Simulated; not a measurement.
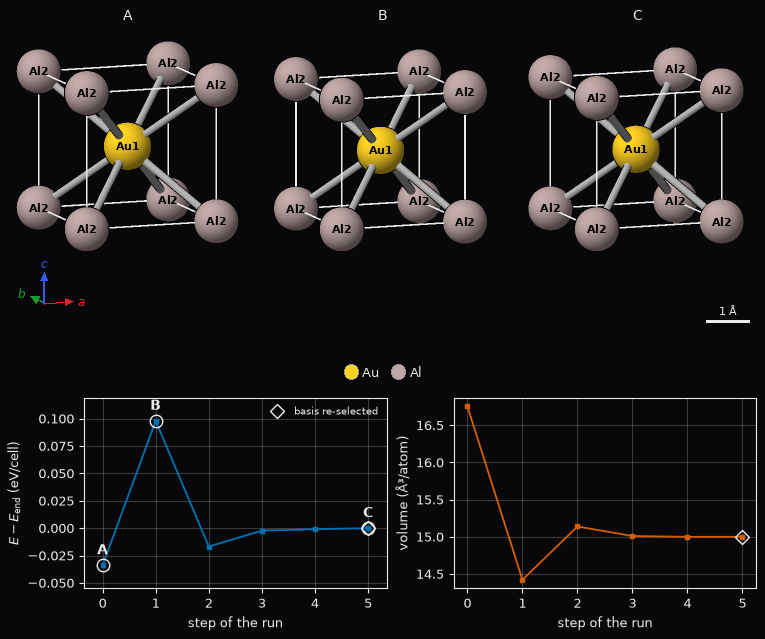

Frames of a relaxation of a crystal of AlAu (set up in Pm-3m), marked on the history of the run. Style: ball-and-stick. Shown: the cell of the calculation, slightly off an axis.

The run lets cell and atoms move.

All numbers below come from Kohn-Sham DFT of a periodic cell, PBEsol, built-in PAW.

The input:
```yaml
crystal:
  lattice:
    - [3.223942, 0.0, 0.0]
    - [0.0, 3.223942, 0.0]
    - [0.0, 0.0, 3.223942]
  atoms:
    - { symbol: Au, position: [0.5, 0.5, 0.5] }
    - { symbol: Al, position: [0.0, 0.0, 0.0] }
hamiltonian:
  xc: pbesol
  pseudopotentials: { kind: paw }
kpoints:
  mp_grid: { grid: [8, 8, 8] }
scf:
  occupations: { method: fermi_dirac, width: 0.05 }
output:
  forces: true
  stress: true
  eigenvalues: true
relax:
  f_tol: 0.01
  max_steps: 40
  cell: { stress_tol: 0.05, p_target: 10.0 }
```

Command:
```bash
dft run input.yaml --threads 2 --pin off --max-ram 5632MiB --backend cpu --events-out ev --progress --plain --runs-dir out
```

### What happens along the run?

The atoms keep their places relative to the cell (all moves are under 0.005 Å). The volume changes by −10.5 %, with a = b = c 3.224 → 3.107 Å (−3.6 %). Among the contacts that change: Au1–Al2 2.792 → 2.691 Å. The space group stays Pm-3m (No. 221). Over 4 accepted moves (5 points after the start) the energy rises by 33.9 meV per cell of the calculation. With the target pressure of 10 GPa, the enthalpy E + pV changes by −0.185 eV per cell of the calculation. All forces vanish by symmetry, so only the cell relaxes. The pressure goes from −5.17 to 9.98 GPa. At 1 point the geometry stayed and the basis and grid were re-selected for the new cell (energy shift of 0.9 meV per cell of the calculation at most each time). Energy changes below include the shifts from bases selected anew. From step 0 to 1: volume −13.9 %, energy +0.132 eV per cell of the calculation. From step 1 to 5: volume +4.0 %, energy −98.0 meV per cell of the calculation.

```
step  E − E(0), meV/atom  pressure, GPa  volume, Å³/atom                      note
   0                0.00          -5.17           16.755                          
   1               65.96          17.83           14.422                          
   2                8.58           8.37           15.139                          
   3               15.85           9.87           15.011                          
   4               16.52          10.00           15.000                          
   5               16.96           9.98           15.000  same geometry, new basis
```

The PBEsol cell relaxation behind this (2 atoms in its input) needed 6.6 s of wall time on 2 threads of AMD EPYC 7R43 (Zen 3), with a peak memory of 0.35 GiB. The host was shared with other jobs. The program was a development build.
